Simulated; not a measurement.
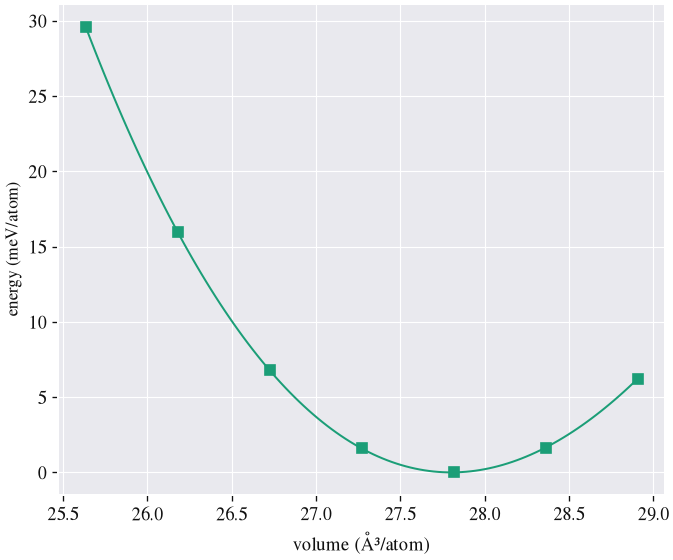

Calculation: plane-wave DFT, no spin polarisation; energies at scaled volumes of the given cell, shape and fractions fixed, counted from the fit's minimum, third-order Birch-Murnaghan fit. Level: PBE.

k mesh 8×8×8; occupations Fermi–Dirac; smearing width 0.05 eV; potentials PseudoDojo stringent; wave cutoff 1415 eV; density cutoff 5660 eV.

Cell as given: a = 4.257 Å, b = 4.257 Å, c = 4.257 Å, α = 60.00°, β = 60.00°, γ = 60.00°; 2 atoms.

Caption: Energy against volume for SnSe, space group Fm-3m (No. 225).

A third-order Birch–Murnaghan fit gives V0 = 27.80 Å³/atom, B0 = 48.6 GPa and B′ = 4.3. The energy is 29.60 meV/atom at volume 25.63 Å³/atom and 6.22 meV/atom at 28.91 Å³/atom; the lowest computed point is at volume 27.82 Å³/atom (0.00 meV/atom), and no other minimum shows.

Wall-clock times with 2 atoms in the input: PBE single point (6 runs), 5.6 to 8.9 s each; PBE equation of state, 50 s. They ran on 2 threads of Arm Neoverse V1. This isn't a like-for-like benchmark. The hosts were shared with other jobs. The program was a development build.
